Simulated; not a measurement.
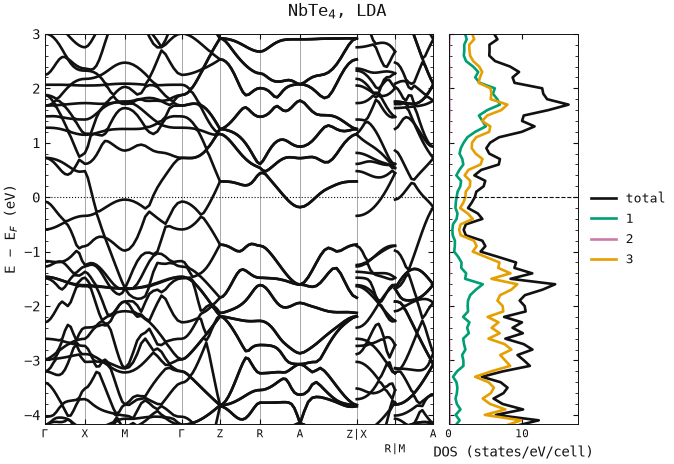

Band structure and density of states. Energies are counted from the Fermi level. The partial curves are projected on Löwdin-orthogonalised atomic shells.

The material is NbTe4, space group P4/mcc, 10 atoms in the cell.

Computed with an electronic-structure code: DFT LDA, scalar-relativistic, plane waves, PAW, no spin polarisation, 6×6×6 k mesh.

Q: Assign each number in the legend. The candidates: Nb 4d, Nb 5s, Te 5p.

A: 1 is Nb 4d; 2 is Nb 5s; 3 is Te 5p.

Q: Metal, semiconductor or insulator?

A: A metal: 2 bands cross the Fermi level along this path.

The atoms aren't at rest in this cell (largest force 0.3 eV/Å), so the relaxed material can differ.

Timing: the LDA single point behind this took 11 min (wall time) on one thread of Intel Xeon at 2.5 GHz (Skylake/Cascade Lake). Shared host; development build.
